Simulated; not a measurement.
Cell and atoms:

```yaml
crystal:
  lattice:
    - [3.30420, 0.00000, 0.00000]
    - [-1.65210, 2.86152, 0.00000]
    - [0.00000, 0.00000, 3.84650]
  atoms:
    - { symbol: Y, position: [0.00000, 0.00000, 0.00000] }
    - { symbol: B, position: [0.33333, 0.66667, 0.50000] }
    - { symbol: B, position: [0.66667, 0.33333, 0.50000] }
```

> Describe what this structure looks like.

Chemical formula YB2. The lattice is primitive hexagonal and the space group P6/mmm (No. 191). This arrangement goes by the name AlB₂ type. It has 3 atoms to the cell (1 Y, 2 B).

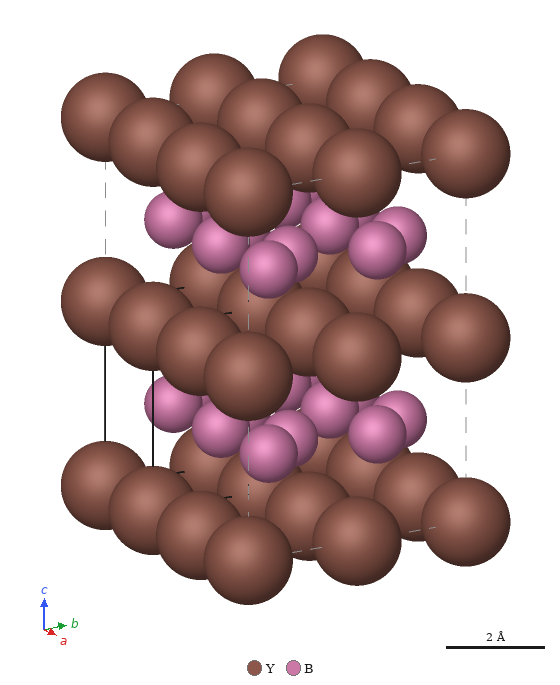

Shown here is a spheres-only view of the crystal, taken slightly off an axis. The drawing covers 3×2×2 cells, and the solid lines enclose one conventional unit cell. Colours: yttrium brown, boron pink.

Provenance: a structure as deposited in the Crystallography Open Database. Earlier steps of the study, as a rule a relaxation of our own, may have changed the cell and positions, so they can lie some per cent off the listed ones. It was run through an electronic-structure code as a DFT input.

Time and hardware: the run behind this (3 atoms in its input) needed 19 s (wall time) on one thread of Arm Neoverse V1, with a peak memory of 0.37 GiB. The host was shared with other jobs. The program was a development build.
